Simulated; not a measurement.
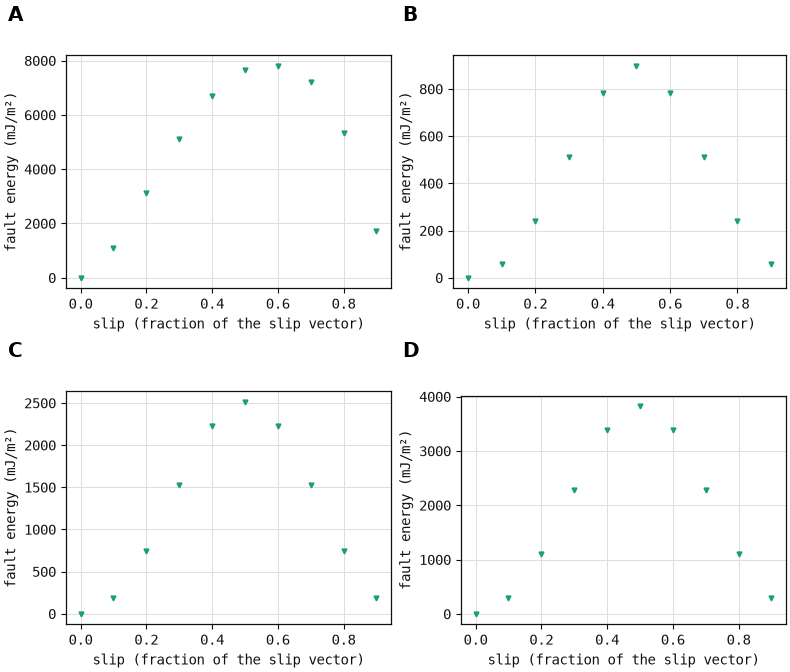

Each panel shows the fault energy against slip for one of these solids: AlN, F-43m (No. 216), 10.4 Å³/atom; SiC, F-43m (No. 216), 10.5 Å³/atom; SiO₂, P3_121 (No. 152), 13.3 Å³/atom; ZnS, P6_3mc (No. 186), 19.6 Å³/atom.

Computed with an electronic-structure code: rigid slide of a crystal across a plane by tilting cell vector c, one fault a cell, unrelaxed, by plane-wave density functional theory with PAW datasets, free energies less that of the undisturbed cell; scalar-relativistic. Level: PBE, no spin polarisation.

### Which panel belongs to which solid?

A is SiO₂ (fault energy from 0.0 mJ/m² to 7799.3 mJ/m²); B is ZnS (fault energy from 0.0 mJ/m² to 897.4 mJ/m²); C is AlN (fault energy from 0.0 mJ/m² to 2512.5 mJ/m²); D is SiC (fault energy from 0.0 mJ/m² to 3827.2 mJ/m²).

For AlN, limits of the calculation: reference crystal is not relaxed.

For SiO₂, limits of the calculation: gap closes along the scan on a mesh chosen for the insulator; odd k mesh can miss points on the zone edge.

For ZnS, limits of the calculation: odd k mesh can miss points on the zone edge; reference crystal is not relaxed.

Timing: 28 of the runs behind this (PBE single point; inputs of 8 to 18 atoms) took 2.5 to 23 s of wall time each (median 10 s), on 2 threads of various Arm Neoverse and Intel Xeon processors. The hosts were shared, so the times are rough. The program was a development build.
